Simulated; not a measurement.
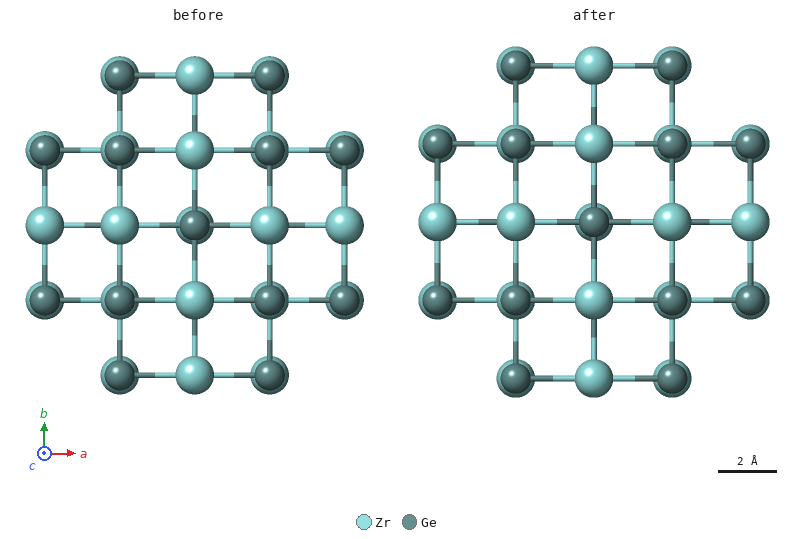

The structure of solid ZrGe (a generated structure, set up in Fm-3m) (coarse preliminary run) before (left) and after (right) a relaxation, at one scale.

Style: ball-and-stick. Shown: the conventional cell (4 times the calculation's cell), along the c axis. Lengths and directions refer to the drawn axes.

Case: C → Ge on all its sites, cell and atoms relaxed.

Computed with DFT PBE, scalar-relativistic, plane waves, PAW.

The input:
```yaml
crystal:
  lattice:
    - [0.0, 2.6258515744, 2.6258515744]
    - [2.6258515744, 0.0, 2.6258515744]
    - [2.6258515744, 2.6258515744, 0.0]
  atoms:
    - { symbol: Zr, position: [0.0, 0.0, 0.0] }
    - { symbol: Ge, position: [0.5, 0.5, 0.5] }
basis:
  ecutwfc: 420
kpoints:
  mp_grid: { grid: [6, 6, 6] }
hamiltonian:
  xc: pbe
scf:
  occupations: { method: gaussian, width: 0.1 }
output:
  forces: true
  stress: true
  eigenvalues: true
relax:
  adjacent_minimum: "off"
  f_tol: 0.05
  max_steps: 60
  cell: { stress_tol: 0.5 }
```

Run as
```bash
dft run input.yaml --threads 1 --pin off --max-ram 2560MiB --backend cpu --events-out ev --progress --plain --runs-dir out
```

Q: Describe what moved and what it gained.

A: The atoms keep their places relative to the cell (all moves are under 0.005 Å). The volume changes by +13.7 %, with a = b = c 5.252 → 5.482 Å (+4.4 %). Some distances before and after: Zr1–Ge2 2.626 → 2.741 Å. The space group stays Fm-3m (No. 225). The energy falls by 122 meV per atom in 2 accepted moves (3 points after the start). All forces vanish by symmetry, so only the cell relaxes. The pressure goes from 17.91 to −0.29 GPa. The SCF was repeated once at an unchanged geometry on a basis and grid sized afresh for the cell, which shifted the energy by 0.7 meV per atom at most.

Timing: the PBE cell relaxation behind this (2 atoms in its input) took 4.3 s of wall time on one thread of Arm Neoverse V1, with a peak memory of 0.3 GiB. The host was shared with other jobs. The program was a development build.
